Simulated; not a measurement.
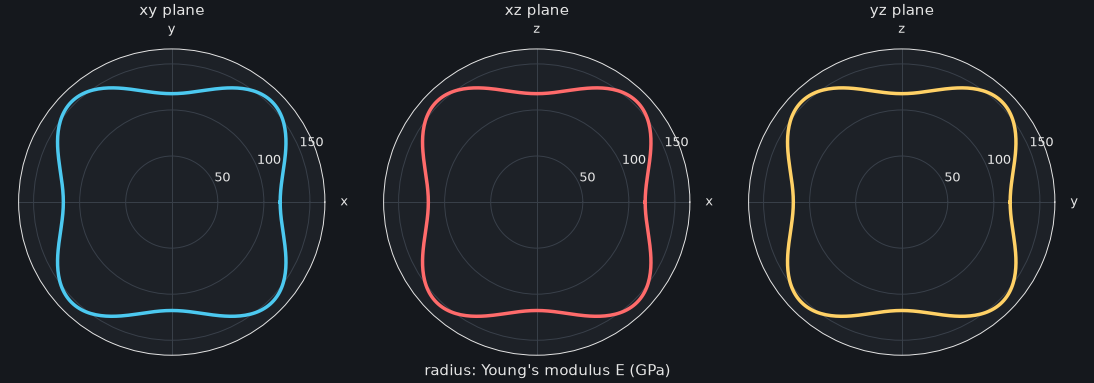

Plotted: Young's modulus as a function of direction in the xy, xz and yz planes for Si₇Ge, space group P-43m (No. 215).

Starting cell:
```
CELL_PARAMETERS angstrom
5.45918 0.00000 0.00000
0.00000 5.45918 0.00000
0.00000 0.00000 5.45918
ATOMIC_POSITIONS crystal
Si 0.25260 0.25260 0.25260
Si 0.00000 0.50000 0.50000
Si 0.50000 0.50000 0.00000
Si 0.50000 0.00000 0.50000
Si 0.74740 0.25260 0.74740
Si 0.74740 0.74740 0.25260
Si 0.25260 0.74740 0.74740
Ge 0.00000 0.00000 0.00000
```

How it was computed, with an electronic-structure code: elastic stress-strain coefficients at zero temperature from small strains of the given cell, Voigt order xx yy zz yz xz xy, Cartesian axes of the cell vectors; plane waves with PAW datasets, Γ-centred k mesh. Level: PBEsol, no spin polarisation.

- wave cutoff: 420 eV
- k mesh: 8×8×8
- occupations: fixed
- ions: relaxed
- strain amplitude: 0.002

> How anisotropic is Young's modulus?

Over all directions E runs from 118 to 172 GPa, a ratio of 1.46.

> What is E along the Cartesian axes and along their diagonal?

E is 118 GPa along x, y and z alike, and 172 GPa along the body diagonal x + y + z.

Keep in mind: a crossing between the sampled k points may be missed.

Time and hardware: the PBEsol elastic-constant run behind this (8 atoms in its input) took 7.5 min (wall time) on 4 threads of Intel Xeon at 2.5 GHz (Skylake/Cascade Lake), with a peak memory of 1.1 GiB. Launch command: `dft run input.yaml --threads 4 --pin off --max-ram 12288MiB --backend cpu --events-out ev --progress --plain --runs-dir out`. The host was shared, and the program was a development build.
